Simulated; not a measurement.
Field-gradient calculation of NaTaO$_{3}$ (part 2 of 2)

Continued. System: NaTaO$_{3}$ (Pnma, 20 atoms in the cell). Method: DFT, PBE, dispersion d3bjatm, plane waves, PAW, no spin polarisation; cutoff 420 eV, 5×3×5 k-mesh, Fermi–Dirac smearing of 0.02 eV. The structure derives from an entry of the Crystallography Open Database.

Geometry of the input (Å; fractional positions):
```
5.5212  0.0000  0.0000
0.0000  7.7890  0.0000
0.0000  0.0000  5.4768
Na 0.5180  0.2500  0.0023
Na 0.4820  0.7500  0.9977
Na 0.9820  0.7500  0.5023
Na 0.0180  0.2500  0.4977
Ta 0.0000  0.0000  0.0000
Ta 0.0000  0.5000  0.0000
Ta 0.5000  0.0000  0.5000
Ta 0.5000  0.5000  0.5000
O  0.9899  0.2500  0.9384
O  0.0101  0.7500  0.0616
O  0.5101  0.7500  0.4384
O  0.4899  0.2500  0.5616
O  0.2845  0.0310  0.2143
O  0.7155  0.5310  0.7857
O  0.2155  0.9690  0.7143
O  0.7845  0.4690  0.2857
O  0.7155  0.9690  0.7857
O  0.2845  0.4690  0.2143
O  0.7845  0.0310  0.2857
O  0.2155  0.5310  0.7143
```

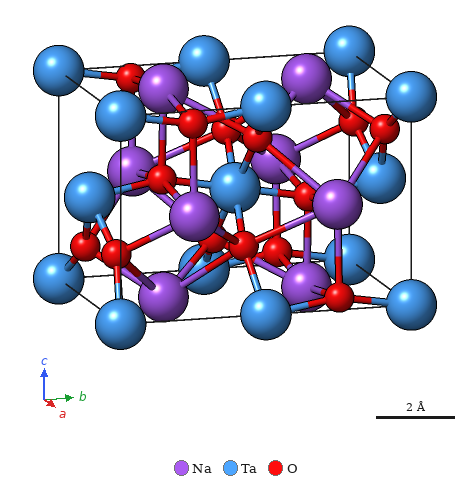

*The structure (ball-and-stick view of the cell of the calculation, seen slightly off an axis).*

### The program's output, continued
```
--- PAW observables at the nuclei: V_zz in 10²¹ V/m², potentials from the cell's mean, atoms counted from 1 ---
  atom   1  Na V_zz =    +0.537061   η = 0.9726   by run symmetry: allowed   C_q = +1.3506 MHz
            electrostatic potential = -983.328701 V   contact ρ = 5904.137365 e/Å³
  atom   2  Na V_zz =    +0.537061   η = 0.9726   by run symmetry: allowed   C_q = +1.3506 MHz
            electrostatic potential = -983.328701 V   contact ρ = 5904.137365 e/Å³
  atom   3  Na V_zz =    +0.537061   η = 0.9726   by run symmetry: allowed   C_q = +1.3506 MHz
            electrostatic potential = -983.328701 V   contact ρ = 5904.137365 e/Å³
  atom   4  Na V_zz =    +0.537061   η = 0.9726   by run symmetry: allowed   C_q = +1.3506 MHz
            electrostatic potential = -983.328701 V   contact ρ = 5904.137365 e/Å³
  atom   5  Ta V_zz =    +1.588728   η = 0.6662   by run symmetry: allowed   C_q = +121.7764 MHz
            electrostatic potential = -14486.705352 V   contact ρ = 8154542.516705 e/Å³
  atom   6  Ta V_zz =    +1.588728   η = 0.6662   by run symmetry: allowed   C_q = +121.7764 MHz
            electrostatic potential = -14486.705352 V   contact ρ = 8154542.516705 e/Å³
  atom   7  Ta V_zz =    +1.588728   η = 0.6662   by run symmetry: allowed   C_q = +121.7764 MHz
            electrostatic potential = -14486.705352 V   contact ρ = 8154542.516705 e/Å³
  atom   8  Ta V_zz =    +1.588728   η = 0.6662   by run symmetry: allowed   C_q = +121.7764 MHz
            electrostatic potential = -14486.705352 V   contact ρ = 8154542.516705 e/Å³
  atom   9  O  V_zz =    +1.397426   η = 0.2648   by run symmetry: allowed   C_q = -0.8643 MHz
            electrostatic potential = -625.701043 V   contact ρ = 2156.597539 e/Å³
  atom  10  O  V_zz =    +1.397426   η = 0.2648   by run symmetry: allowed   C_q = -0.8643 MHz
            electrostatic potential = -625.701043 V   contact ρ = 2156.597539 e/Å³
  atom  11  O  V_zz =    +1.397426   η = 0.2648   by run symmetry: allowed   C_q = -0.8643 MHz
            electrostatic potential = -625.701043 V   contact ρ = 2156.597539 e/Å³
  atom  12  O  V_zz =    +1.397426   η = 0.2648   by run symmetry: allowed   C_q = -0.8643 MHz
            electrostatic potential = -625.701043 V   contact ρ = 2156.597539 e/Å³
  atom  13  O  V_zz =    +1.410859   η = 0.3239   by run symmetry: allowed   C_q = -0.8726 MHz
            electrostatic potential = -625.703579 V   contact ρ = 2156.613616 e/Å³
  atom  14  O  V_zz =    +1.410859   η = 0.3239   by run symmetry: allowed   C_q = -0.8726 MHz
            electrostatic potential = -625.703579 V   contact ρ = 2156.613616 e/Å³
  atom  15  O  V_zz =    +1.410859   η = 0.3239   by run symmetry: allowed   C_q = -0.8726 MHz
            electrostatic potential = -625.703579 V   contact ρ = 2156.613616 e/Å³
  atom  16  O  V_zz =    +1.410859   η = 0.3239   by run symmetry: allowed   C_q = -0.8726 MHz
            electrostatic potential = -625.703579 V   contact ρ = 2156.613616 e/Å³
  atom  17  O  V_zz =    +1.410859   η = 0.3239   by run symmetry: allowed   C_q = -0.8726 MHz
            electrostatic potential = -625.703579 V   contact ρ = 2156.613616 e/Å³
  atom  18  O  V_zz =    +1.410859   η = 0.3239   by run symmetry: allowed   C_q = -0.8726 MHz
            electrostatic potential = -625.703579 V   contact ρ = 2156.613616 e/Å³
  atom  19  O  V_zz =    +1.410859   η = 0.3239   by run symmetry: allowed   C_q = -0.8726 MHz
            electrostatic potential = -625.703579 V   contact ρ = 2156.613616 e/Å³
  atom  20  O  V_zz =    +1.410859   η = 0.3239   by run symmetry: allowed   C_q = -0.8726 MHz
            electrostatic potential = -625.703579 V   contact ρ = 2156.613616 e/Å³
--- Band table (eV; the first three rows and the last of 18) ---
  k-point 0: bands = ["-59.2593", "-59.2586", "-59.2578", "-59.2571", "-41.3990", "-41.3986", "-41.3982", "-41.3978", "-25.9225", "-25.9161", "-25.9160", "-25.9110", "-25.9109", "-25.9093", "-25.8106", "-25.8086", "-25.8060", "-25.8042", "-25.8014", "-25.8012", "-13.3622", "-13.3512", "-13.3494", "-13.3464", "-13.3443", "-13.3372", "-13.3205", "-13.3203", "-13.3163", "-13.3147", "-13.3147", "-13.3105", "-9.6549", "-9.2817", "-9.0384", "-8.8498", "-8.8426", "-8.8008", "-7.8816", "-7.7949", "-7.7870", "-7.7677", "-7.7637", "-7.7575", "2.5771", "2.6489", "2.6520", "2.6733", "2.6938", "2.7477", "3.2062", "3.4406", "3.4486", "3.4526", "5.2985", "5.3906", "5.3975", "5.4080", "5.4128", "5.4788", "5.4932", "5.5861", "5.9008", "5.9647", "6.1441", "6.3138", "6.5470", "6.6065", "6.9448", "7.0758", "7.1439", "7.3424", "7.3851", "7.4149", "7.4350", "7.4574", "7.7201", "7.7752", "7.8413", "7.9086", "10.6431", "10.6474", "10.7307", "10.8049", "12.9645", "13.0577", "13.3482", "13.3490", "13.5487", "14.0312", "14.1606", "14.2997", "14.7475", "15.9771", "16.0099", "16.0389", "16.2411", "16.5259", "16.5793", "16.7949"]
  k-point 1: bands = ["-59.2591", "-59.2584", "-59.2579", "-59.2572", "-41.3990", "-41.3986", "-41.3983", "-41.3979", "-25.9216", "-25.9139", "-25.9061", "-25.9040", "-25.9012", "-25.8992", "-25.8191", "-25.8165", "-25.8148", "-25.8124", "-25.8089", "-25.8023", "-13.3584", "-13.3503", "-13.3496", "-13.3462", "-13.3438", "-13.3383", "-13.3225", "-13.3202", "-13.3198", "-13.3161", "-13.3153", "-13.3118", "-9.5469", "-9.1584", "-9.0539", "-8.8082", "-8.7603", "-8.7135", "-7.9680", "-7.9362", "-7.9008", "-7.8721", "-7.8591", "-7.7760", "2.5867", "2.6723", "2.9378", "2.9538", "2.9950", "3.0507", "3.4374", "3.4934", "3.5561", "3.6685", "4.6608", "4.9802", "5.1543", "5.3244", "5.3904", "5.4956", "5.5086", "5.5292", "5.7310", "6.2096", "6.2391", "6.3946", "6.5255", "6.5768", "6.7893", "6.8123", "6.9171", "6.9866", "7.0903", "7.2159", "7.2371", "7.2931", "7.7163", "7.7559", "7.7983", "7.8874", "10.9465", "10.9808", "11.2255", "11.2861", "12.9400", "13.0380", "13.1169", "13.4542", "13.9228", "14.0342", "14.0975", "14.1403", "14.5336", "15.9615", "16.1535", "16.2833", "16.4313", "16.6289", "16.7558", "16.9905"]
  k-point 2: bands = ["-59.2588", "-59.2583", "-59.2581", "-59.2576", "-41.3987", "-41.3985", "-41.3983", "-41.3981", "-25.9191", "-25.9161", "-25.8798", "-25.8774", "-25.8751", "-25.8725", "-25.8464", "-25.8438", "-25.8420", "-25.8391", "-25.8072", "-25.8045", "-13.3500", "-13.3499", "-13.3491", "-13.3447", "-13.3436", "-13.3424", "-13.3271", "-13.3266", "-13.3185", "-13.3168", "-13.3164", "-13.3146", "-9.3022", "-9.1212", "-8.8181", "-8.6693", "-8.5198", "-8.4768", "-8.3518", "-8.3368", "-8.1860", "-8.1541", "-7.8292", "-7.7965", "2.6129", "2.6461", "3.6500", "3.6784", "3.7005", "3.8067", "3.8103", "3.8609", "4.0692", "4.1930", "4.3348", "4.3894", "4.4590", "4.6898", "4.7029", "4.8775", "5.2068", "5.3692", "5.5360", "5.7908", "5.8191", "6.2939", "6.3489", "6.4006", "6.6058", "6.6927", "6.7483", "7.0015", "7.0452", "7.2908", "7.3216", "7.3999", "7.5273", "7.5633", "7.5810", "7.7397", "11.6578", "11.6916", "12.2200", "12.2558", "12.4419", "12.5401", "13.1719", "13.3897", "13.4436", "13.7427", "13.7555", "14.1669", "14.8653", "15.8142", "16.1572", "16.5968", "17.2219", "17.2704", "17.3642", "17.4877"]
  k-point 17: bands = ["-59.2584", "-59.2583", "-59.2581", "-59.2579", "-41.3986", "-41.3985", "-41.3984", "-41.3983", "-25.9186", "-25.9161", "-25.9085", "-25.9061", "-25.8904", "-25.8895", "-25.8347", "-25.8338", "-25.8126", "-25.8103", "-25.8021", "-25.7999", "-13.3604", "-13.3589", "-13.3530", "-13.3518", "-13.3373", "-13.3356", "-13.3248", "-13.3238", "-13.3187", "-13.3170", "-13.3146", "-13.3132", "-9.1734", "-9.0702", "-9.0596", "-8.9446", "-8.6668", "-8.6394", "-8.1522", "-8.1367", "-7.9803", "-7.9388", "-7.8497", "-7.8107", "2.6106", "2.6395", "2.8986", "2.9325", "3.4124", "3.4479", "3.5364", "3.6567", "4.3484", "4.4280", "4.8832", "4.9448", "5.0654", "5.0911", "5.1747", "5.3693", "5.4760", "5.5949", "5.6192", "5.8549", "6.0991", "6.1384", "6.2483", "6.3450", "6.4445", "6.5518", "6.6219", "6.6557", "6.8155", "6.9024", "7.0094", "7.1262", "7.1598", "7.1920", "7.7086", "7.7350", "11.4413", "11.6315", "12.5983", "12.6399", "12.8994", "13.0203", "13.0851", "13.2485", "13.4297", "13.5932", "13.9475", "14.1133", "15.8739", "16.2150", "16.3915", "16.4685", "16.8375", "16.9625", "17.1142", "17.3710"]
--- Löwdin populations: 20 sites ---
  site symbol       q [e]
     0     Na      8.2445
     1     Na      8.2445
     2     Na      8.2445
     3     Na      8.2445
     4     Ta     11.3333
     5     Ta     11.3333
     6     Ta     11.3333
     7     Ta     11.3333
     8      O      6.7552
     9      O      6.7552
    10      O      6.7552
    11      O      6.7552
    12      O      6.7550
    13      O      6.7550
    14      O      6.7550
    15      O      6.7550
    16      O      6.7550
    17      O      6.7550
    18      O      6.7550
    19      O      6.7550
  spilling = 0.003928 (of n_electrons = 160.000000)
```

### File populations.tsv
```
# site	symbol	l	j	q
# orbitals = lowdin
# n_electrons = 160.000000
# spilling = 0.003928
0	Na	0_2S	-	1.989038
0	Na	0_3S	-	0.258825
0	Na	1_2P	-	5.996606
1	Na	0_2S	-	1.989038
1	Na	0_3S	-	0.258825
1	Na	1_2P	-	5.996606
2	Na	0_2S	-	1.989038
2	Na	0_3S	-	0.258825
2	Na	1_2P	-	5.996606
3	Na	0_2S	-	1.989038
3	Na	0_3S	-	0.258825
3	Na	1_2P	-	5.996606
4	Ta	0_5S	-	1.952240
4	Ta	0_6S	-	0.473429
4	Ta	1_5P	-	5.982761
4	Ta	2_5D	-	2.924865
5	Ta	0_5S	-	1.952240
5	Ta	0_6S	-	0.473429
5	Ta	1_5P	-	5.982761
5	Ta	2_5D	-	2.924865
6	Ta	0_5S	-	1.952240
6	Ta	0_6S	-	0.473429
6	Ta	1_5P	-	5.982761
6	Ta	2_5D	-	2.924865
7	Ta	0_5S	-	1.952240
7	Ta	0_6S	-	0.473429
7	Ta	1_5P	-	5.982761
7	Ta	2_5D	-	2.924865
8	O	0_2S	-	1.733231
8	O	1_2P	-	5.021969
9	O	0_2S	-	1.733231
9	O	1_2P	-	5.021969
10	O	0_2S	-	1.733231
10	O	1_2P	-	5.021969
11	O	0_2S	-	1.733231
11	O	1_2P	-	5.021969
12	O	0_2S	-	1.733845
12	O	1_2P	-	5.021107
13	O	0_2S	-	1.733845
13	O	1_2P	-	5.021107
14	O	0_2S	-	1.733845
14	O	1_2P	-	5.021107
15	O	0_2S	-	1.733845
15	O	1_2P	-	5.021107
16	O	0_2S	-	1.733845
16	O	1_2P	-	5.021107
17	O	0_2S	-	1.733845
17	O	1_2P	-	5.021107
18	O	0_2S	-	1.733845
18	O	1_2P	-	5.021107
19	O	0_2S	-	1.733845
19	O	1_2P	-	5.021107
```

### Key numbers

- outcome: converged
- space group (tolerance 0.01 Å): Pnma (62)
- electrons treated: 160
- free energy: −52511.2330 eV
- Fermi energy: 9.281 eV
- gap on the k-point mesh: 2.73 eV
- pressure: 3.19 GPa
- field gradient V_zz (10²¹ V/m²): Na 0.54, Na 0.54, Na 0.54, Na 0.54, Ta 1.59, Ta 1.59, Ta 1.59, Ta 1.59 (the first 8 of 20 sites)
- largest force (length of the vector): 0.158 eV/Å
- hardware: 1 thread of Intel Xeon (Sapphire Rapids), 16 GiB of memory available, shared host
- wall time: 28 s
- peak memory: 0.76 GiB

### Notes

Settings noted for this run: hamiltonian.dispersion = "d3bjatm", scf.initial_density.chi_scale = 0.1. The program warns: the field gradients leave out spin–orbit coupling. Spin–orbit coupling is left out, which matters for Ta.
